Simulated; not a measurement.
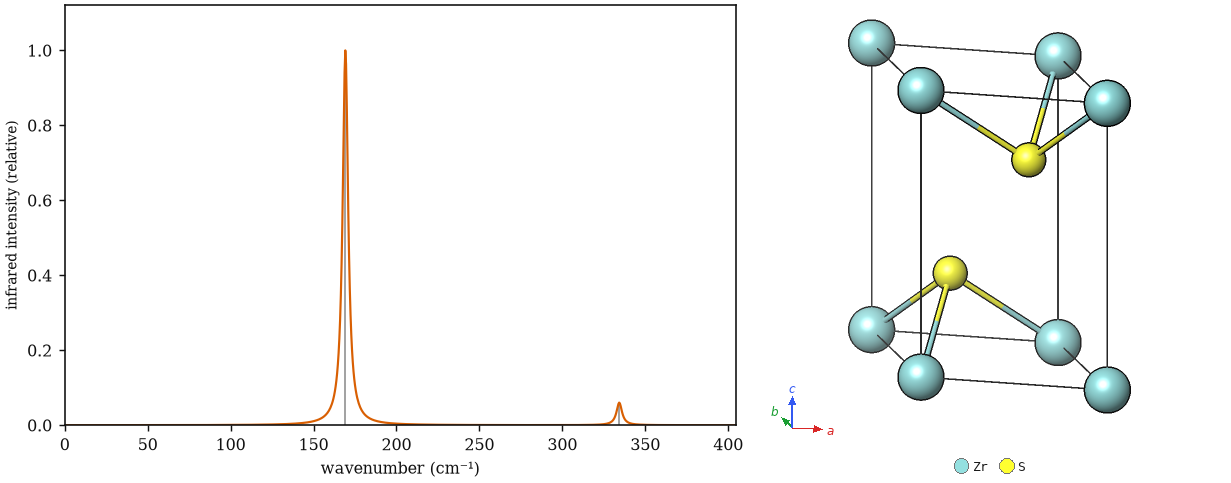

Caption: Infrared spectrum of the zone-centre phonons for ZrS₂, space group P-3m1 (No. 164). Lines are broadened by Lorentzians of 4 cm⁻¹ full width; the spectrum is scaled to its strongest line. These are zero-field (TO) frequencies; inactive modes don't show. The conventional cell is drawn beside the plot.

The strongest infrared line is at 169.2 cm⁻¹, followed by 334.3 (6 % of it).

Calculation: infrared-active and silent optical phonons at the zone centre of an insulator with atoms at rest in the given cell, intensity summed over the level, zero macroscopic field, imaginary frequencies are negative; PAW. Level: PBE with D3(BJ), no spin polarisation.

wave cutoff 420 eV; k mesh 12×12×8; occupations fixed; pressure 3 GPa.

Structure:
```yaml
crystal:
  lattice:
    - [3.58540, 0.00000, 0.00000]
    - [-1.79270, 3.10504, 0.00000]
    - [0.00000, 0.00000, 5.50116]
  atoms:
    - { symbol: Zr, position: [0.00000, 0.00000, 0.00000] }
    - { symbol: S, position: [0.33333, 0.66667, 0.26725] }
    - { symbol: S, position: [0.66667, 0.33333, 0.73275] }
```

Note: a crossing between the sampled k points may be missed.

The PBE+D3(BJ) phonon run behind this took 4.1 min on one thread of Intel Xeon Platinum 8488C (Sapphire Rapids), with a peak memory of 1.6 GiB. Launch command: `dft run input.yaml --threads 1 --pin off --max-ram 3072MiB --backend cpu --events-out ev --progress --plain --runs-dir out`. The host was shared, and the program was a development build.
